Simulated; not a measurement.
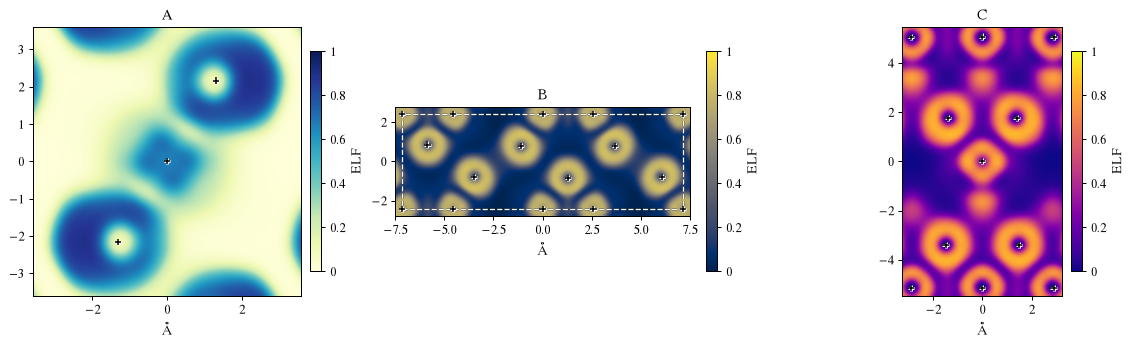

The electron localisation function of 3 systems, each on a plane through atoms (crosses mark nuclei in the plane).

Level of theory: DFT PBE, scalar-relativistic, plane waves, PAW.

System 1: PtSe2, the (110) plane of the conventional cell. Space group P-3m1; a cell that goes back to a database of computed crystals (as listed there, or changed since), not necessarily the ambient phase.

System 2: V2O3, the (11̄0) plane of the conventional cell. Space group R-3c; spin-polarised.

```
V O
1.0
     4.20228    2.42622    0.06476
    -4.20228    2.42622   -0.06476
    -0.22294    0.00000   14.31062
V O
12 18
Direct
  0.00000 0.00000 0.15968
  0.66667 0.33333 0.49301
  0.33333 0.66667 0.82634
  0.33327 0.66673 0.00709
  0.99993 0.00007 0.34043
  0.66660 0.33340 0.67376
  0.66664 0.33344 0.17376
  0.33330 0.66677 0.50709
  0.99997 0.00011 0.84043
  0.33337 0.66671 0.32634
  0.00004 0.00004 0.65968
  0.66671 0.33337 0.99301
  0.99998 0.32439 0.25004
  0.66665 0.65772 0.58338
  0.33331 0.99105 0.91671
  0.32432 0.00005 0.25006
  0.99099 0.33338 0.58340
  0.65765 0.66671 0.91673
  0.66666 0.00905 0.08340
  0.33332 0.34239 0.41673
  0.99999 0.67572 0.75006
  0.34232 0.33339 0.08338
  0.00898 0.66673 0.41671
  0.67565 0.00006 0.75004
  0.99102 0.65775 0.08339
  0.65769 0.99109 0.41672
  0.32435 0.32442 0.75005
  0.67562 0.67569 0.25005
  0.34229 0.00902 0.58339
  0.00895 0.34235 0.91672
```

System 3: Ta6MoN8 (cell with a defect), the (011) plane of the calculation cell. Computed without spin polarisation.

```
Mo Ta N
1.0
     0.00000    0.00000   -5.79554
     5.90037    0.00000    0.00000
    -2.95018   -5.10987    0.00000
Mo Ta N
1 6 8
Direct
  0.25000 0.83333 0.16667
  0.25000 0.32957 0.15914
  0.75000 0.32840 0.15680
  0.25000 0.84086 0.67043
  0.75000 0.84320 0.67160
  0.25000 0.32957 0.67043
  0.75000 0.32840 0.67160
  0.49034 0.48680 0.99340
  0.00966 0.48680 0.99340
  0.49034 0.00660 0.99340
  0.00966 0.00660 0.99340
  0.50780 0.50000 0.50000
  0.99220 0.50000 0.50000
  0.49034 0.00660 0.51320
  0.00966 0.00660 0.51320
```

**Which map belongs to which system?**

Panel A is system 1, PtSe2: the plane holds Pt and Se. Pt–Se (2.53 Å): the ELF is about 0.50 at the midpoint. Panel B is system 2, V2O3: the plane holds V and O. V–O (1.97 Å): the ELF peaks at about 0.85 in the valence shell of O, 0.6 Å from its nucleus, and is about 0.15 at the midpoint; no localised pair shows between them. Panel C is system 3, Ta6MoN8: the plane holds Mo, Ta and N. Mo–N (2.25 Å): the ELF peaks at about 0.85 in the valence shell of N, 0.7 Å from its nucleus, and is about 0.20 at the midpoint.

Wall times, where recorded: PBE relaxation (15 atoms), 23 s on 4 threads of Intel Xeon at 2.6 GHz (Ice Lake); PBE cell relaxation (3 atoms), 39 s on one thread of Intel Xeon Platinum 8375C (Ice Lake). Launch command of the longer: `dft run input.yaml --threads 1 --pin off --max-ram 2560MiB --backend cpu --events-out ev --progress --plain --runs-dir out`. Each time covers all that its run computed. The hosts were shared, and the program was a development build.
